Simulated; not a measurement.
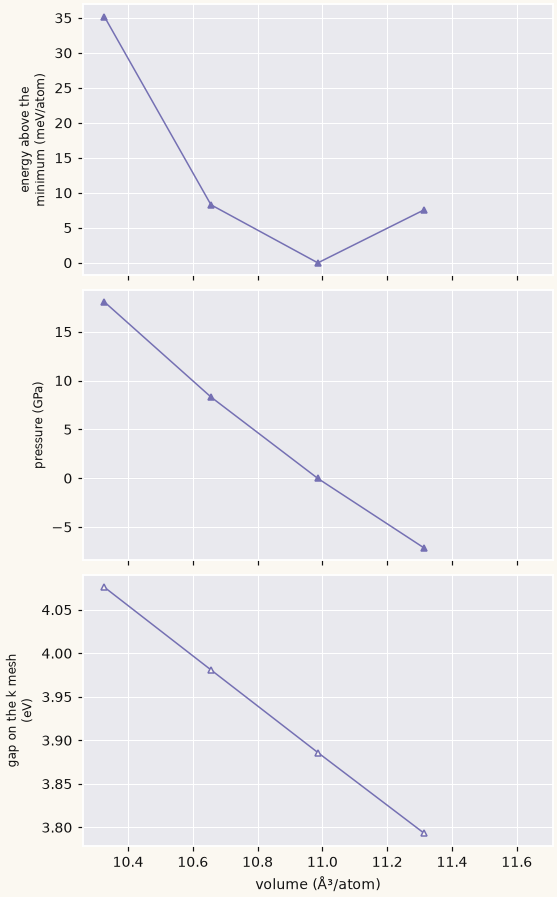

The plot gives the computed energy above the minimum, pressure and gap on the k mesh against volume for ZrO₂, space group Fm-3m (No. 225).

Cell as given: a = 3.599 Å, b = 3.599 Å, c = 3.599 Å, α = 60.00°, β = 60.00°, γ = 60.00°; 3 atoms.

Computed with an electronic-structure code: third-order Birch-Murnaghan fit to density functional energies at scaled volumes of the given relaxed cell, shape and atoms relaxed at each volume (as far as symmetry leaves them free); energies count from the fitted minimum; plane waves with PAW datasets, Γ-centred k mesh. Level: r2SCAN, no spin polarisation.

wave cutoff 500 eV; k mesh 8×8×8; occupations Gaussian; smearing width 0.02 eV.

The point at volume 11.645 Å³/atom is left out of the plot. What does the calculation give there?

| volume (Å³/atom) | energy above the minimum (meV/atom) | pressure (GPa) | gap on the k mesh (eV) |
| --- | --- | --- | --- |
| 11.645 | 28.8 | −13.28 | 3.701 |

Wall time of the runs with 3 atoms in the input, where recorded: r2SCAN single point (4 runs), 2.7 to 3.3 s each; r2SCAN cell relaxation, 12 s. They ran on one thread of Arm Neoverse V1. This isn't a like-for-like benchmark. The hosts were shared with other jobs. The program was a development build.
